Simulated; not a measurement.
# KNbO3 (Pm-3m): equation of state with a fit

Where is the equilibrium volume of KNbO3 (Pm-3m), and how stiff is it? The task is an equation of state with a fit, for KNbO3 (Pm-3m).

Program: an electronic-structure code through its Python package. Level of theory: DFT PBE, plane waves, PAW. These are calculated values, not measurements.

### 1 The structure

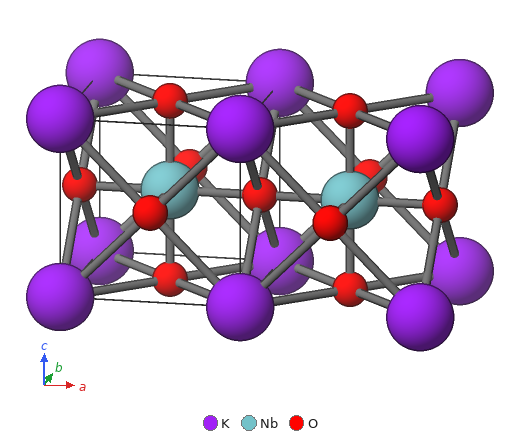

The structure that the script starts from, seen slightly off an axis (potassium purple, niobium teal, oxygen red). 2×1×1 cells are drawn. Atoms on cell faces are repeated.

No structure file is read: the coordinates are typed or built in the script.

### 2 The code

File eos_knbo3.py:

```python
"""Equation of state of KNbO3."""

import warnings

import dft as az
import numpy as np
from scipy.optimize import curve_fit

vectors0 = np.array([
    [4.02918, 0.0, 0.0],
    [0.0, 4.02918, 0.0],
    [0.0, 0.0, 4.02918],
])
sites = [
    ("K", (0.0, 0.0, 0.0)),
    ("Nb", (0.5, 0.5, 0.5)),
    ("O", (0.0, 0.5, 0.5)),
    ("O", (0.5, 0.0, 0.5)),
    ("O", (0.5, 0.5, 0.0)),
]


def crystal_on(cell):
    crystal = az.Crystal(lattice=az.Lattice.of(cell))
    for symbol, position in sites:
        crystal = crystal.atom(symbol, position)
    return crystal

def vinet(v, e0, v0, b0, b1):
    eta = (v / v0) ** (1 / 3)
    return e0 + 2 * b0 * v0 / (b1 - 1) ** 2 * (2 - (5 + 3 * b1 * (eta - 1) - 3 * eta) * np.exp(-1.5 * (b1 - 1) * (eta - 1)))


def main() -> None:
    warnings.simplefilter("ignore", az.DeckWarning)

    # uniform scaling of the cell
    volumes, energies, pressures = [], [], []
    for scale in np.linspace(0.95, 1.07, 5):
        cell = vectors0 * scale ** (1 / 3)
        setup = crystal_on(cell).calculation().occupations("Fixed").basis(500).kpoints(6, 6, 6).stress()
        report = setup.run(threads=1).report
        volumes.append(abs(np.linalg.det(cell)) / len(sites))
        energies.append(report["free_energy_ev"] / len(sites))
        pressures.append(np.trace(report["stress_gpa"]) / 3)
        print(f"V = {volumes[-1]:8.4f} A^3/atom  F = {energies[-1]:.5f} eV/atom  P = {pressures[-1]:8.3f} GPa")

    guess = (min(energies), volumes[int(np.argmin(energies))], 0.5, 4.5)
    (e0, v0, b0, b1), _ = curve_fit(vinet, np.array(volumes), np.array(energies), p0=guess, maxfev=20000)
    print(f"Vinet fit: V0 = {v0:.4f} A^3/atom, B0 = {160.21766 * b0:.1f} GPa, B1 = {b1:.2f}")
    print("largest residual", round(1000 * float(np.abs(vinet(np.array(volumes), e0, v0, b0, b1) - energies).max()), 3), "meV/atom")


if __name__ == "__main__":
    main()
```

### 3 The calls as engine input

The package turns the script's settings into the engine's input (first run):

```yaml
crystal:
  lattice:
    - [3.9608756181315377, 0.0, 0.0]
    - [0.0, 3.9608756181315377, 0.0]
    - [0.0, 0.0, 3.9608756181315377]
  atoms:
    - { symbol: K, position: [0.0, 0.0, 0.0] }
    - { symbol: Nb, position: [0.5, 0.5, 0.5] }
    - { symbol: O, position: [0.0, 0.5, 0.5] }
    - { symbol: O, position: [0.5, 0.0, 0.5] }
    - { symbol: O, position: [0.5, 0.5, 0.0] }
basis:
  ecutwfc: 500.0
kpoints:
  mp_grid:
    grid: [6, 6, 6]
scf:
  occupations:
    method: fixed
output:
  stress: true
```

### 4 Running it

Command:

```sh
> python eos_knbo3.py
```

Standard output:

```text
V =  12.4281 A^3/atom  F = -1559.49012 eV/atom  P =    9.663 GPa
V =  12.8205 A^3/atom  F = -1559.50581 eV/atom  P =    3.323 GPa
V =  13.2130 A^3/atom  F = -1559.50718 eV/atom  P =   -2.049 GPa
V =  13.6055 A^3/atom  F = -1559.49644 eV/atom  P =   -6.598 GPa
V =  13.9979 A^3/atom  F = -1559.47548 eV/atom  P =  -10.444 GPa
Vinet fit: V0 = 13.0553 A^3/atom, B0 = 175.6 GPa, B1 = 4.58
largest residual 0.004 meV/atom
```

Run time: 8.5 s. Hardware: 1 thread of Arm Neoverse V2, shared host; peak memory 0.46 GiB.

### 5 Inputs of later runs

The engine's inputs for some of the other runs:

Run 2, against run 1:

```diff
@@ -3,3 +3,3 @@
-    - [3.9608756181315377, 0.0, 0.0]
-    - [0.0, 3.9608756181315377, 0.0]
-    - [0.0, 0.0, 3.9608756181315377]
+    - [4.002137708689982, 0.0, 0.0]
+    - [0.0, 4.002137708689982, 0.0]
+    - [0.0, 0.0, 4.002137708689982]
```

Run 3, against run 1:

```diff
@@ -3,3 +3,3 @@
-    - [3.9608756181315377, 0.0, 0.0]
-    - [0.0, 3.9608756181315377, 0.0]
-    - [0.0, 0.0, 3.9608756181315377]
+    - [4.042566078402115, 0.0, 0.0]
+    - [0.0, 4.042566078402115, 0.0]
+    - [0.0, 0.0, 4.042566078402115]
```

Run 4, against run 1:

```diff
@@ -3,3 +3,3 @@
-    - [3.9608756181315377, 0.0, 0.0]
-    - [0.0, 3.9608756181315377, 0.0]
-    - [0.0, 0.0, 3.9608756181315377]
+    - [4.0822016066841815, 0.0, 0.0]
+    - [0.0, 4.0822016066841815, 0.0]
+    - [0.0, 0.0, 4.0822016066841815]
```

### 6 What each run gave

One row for each of the 5 runs:

| run | volume (Å³/atom) | energy from run 3 (meV/atom) | pressure (GPa) | gap on the mesh (eV) | SCF cycles | CPU time (s) |
| --- | --- | --- | --- | --- | --- | --- |
| 1 | 12.428 | 17.07 | 9.66 | 1.63 | 6 | 1.5 |
| 2 | 12.821 | 1.38 | 3.32 | 1.57 | 6 | 1.5 |
| 3 | 13.213 | 0.00 | -2.05 | 1.50 | 6 | 1.4 |
| 4 | 13.605 | 10.75 | -6.60 | 1.44 | 7 | 1.6 |
| 5 | 13.998 | 31.71 | -10.44 | 1.38 | 7 | 1.6 |

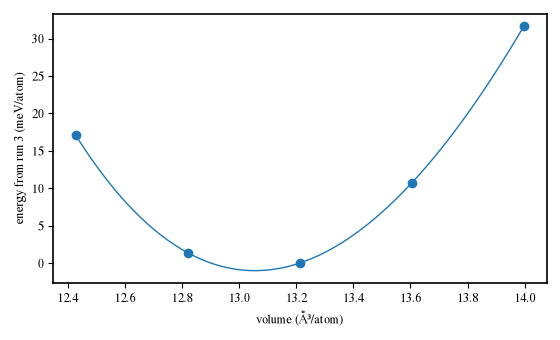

Energy against volume; the line is a third-order Birch-Murnaghan fit.

### 7 Outcome

| quantity | value |
| --- | --- |
| runs compared | 5 |
| range of energy | 31.71 meV/atom |
| lowest point, volume (Å³/atom) | 13.213 |
| equilibrium volume (fit) | 13.06 Å³/atom |
| bulk modulus (fit) | 175 GPa |

**Reading.** A third-order Birch-Murnaghan fit through the 5 points (the script's own form differs a little) has its minimum at 13.06 Å³ an atom, 0.2 % below the typed cell, with a bulk modulus of 175 GPa and dB/dP = 4.6. From that minimum the energy rises by 18.1 meV an atom on the compressed side and 32.7 meV on the expanded side. What to keep in mind:
- No spin polarisation was allowed.
- Pressure is positive in compression.
- No functional is typed, so the default, PBE, holds.
- The structure comes from a database of computed cells and needn't be a stable or known phase.
